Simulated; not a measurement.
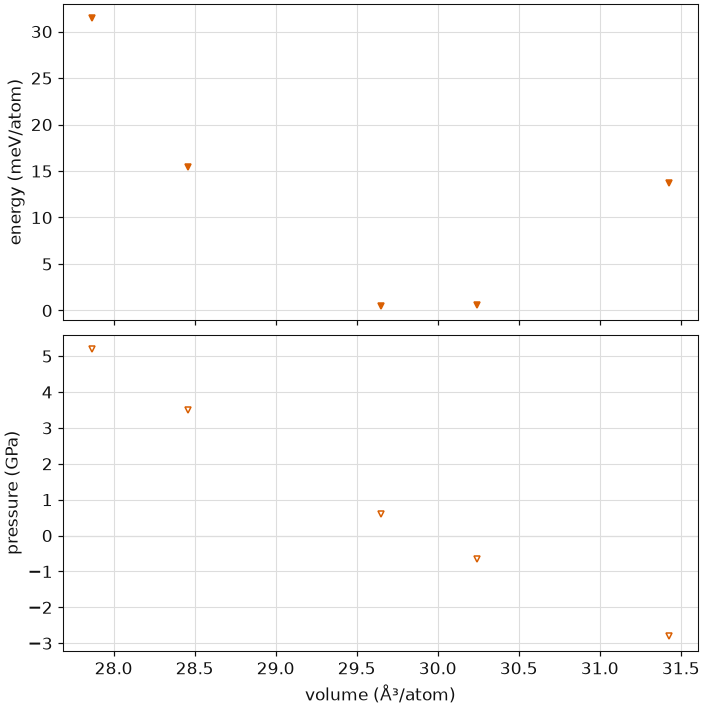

The figure shows the energy and pressure against volume for YSb, space group Fm-3m (No. 225).

Cell as given: a = 4.377 Å, b = 4.377 Å, c = 4.377 Å, α = 60.00°, β = 60.00°, γ = 60.00°; 2 atoms.

Calculation: plane-wave DFT, no spin polarisation; energies at scaled volumes of the given cell, shape and fractions fixed, counted from the fit's minimum, third-order Birch-Murnaghan fit. Level: r2SCAN.

k mesh 8×8×8; occupations Fermi–Dirac; smearing width 0.05 eV; potentials built-in PAW; wave cutoff 500 eV; density cutoff 2000 eV.

The points at volume 29.05 Å³/atom and 30.83 Å³/atom are left out of the plot. What values does the calculation give there?

| volume (Å³/atom) | energy (meV/atom) | pressure (GPa) |
| --- | --- | --- |
| 29.05 | 5.27 | 1.98 |
| 30.83 | 5.16 | −1.78 |

The r2SCAN equation of state behind this (2 atoms in its input) needed 23 s of wall time on 2 threads of Arm Neoverse V1. The host was shared, so the time is rough. The program was a development build.
